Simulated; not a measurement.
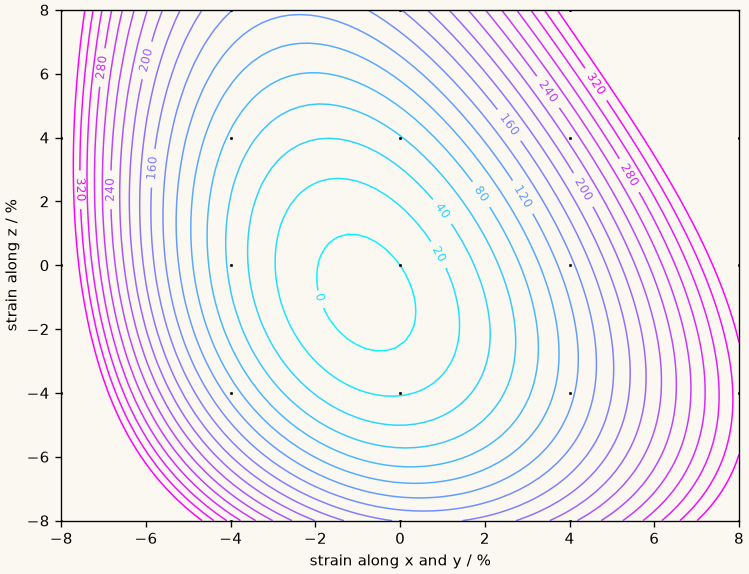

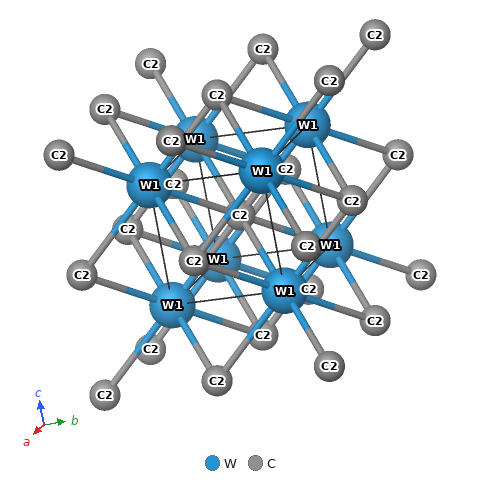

Energy landscape of WC (Fm-3m, No. 225; 2 atoms in the cell). The cell is strained homogeneously, by one strain along x and y and another along z, with fractional coordinates fixed (x, y and z along the cube axes). First axis: strain along x and y. Second axis: strain along z. The scan uses a 5 × 5 grid. Points are written as (first, second). Energies are in meV/atom, from the lowest grid point. The reference cell is the one listed in the database, not relaxed at this level. These are results of DFT PBEsol, scalar-relativistic, plane waves, PAW, not measurements. Settings: cutoff 420 eV, k-mesh 18×18×18, gaussian smearing 0.15 eV, no spin polarisation.

In the figure: contour lines labelled in meV/atom (none above 340), dots at the grid points. Between grid points the surface is interpolated. The second picture is the structure at the lowest point

What does the map say about the system?

The lowest grid point is at (0 %, 0 %). The bottom of the well lies between grid points, at about (−1 %, −1 %), about 8.2 meV/atom lower on the interpolated surface. No other kind of well shows on this grid. The highest grid point, (−8 %, −8 %), lies 723 meV/atom above the lowest. Round the minimum the valley is somewhat tilted: raising strain along x and y shifts the best value of strain along z downwards (coupling k₁₂/√(k₁₁k₂₂) about 0.3).
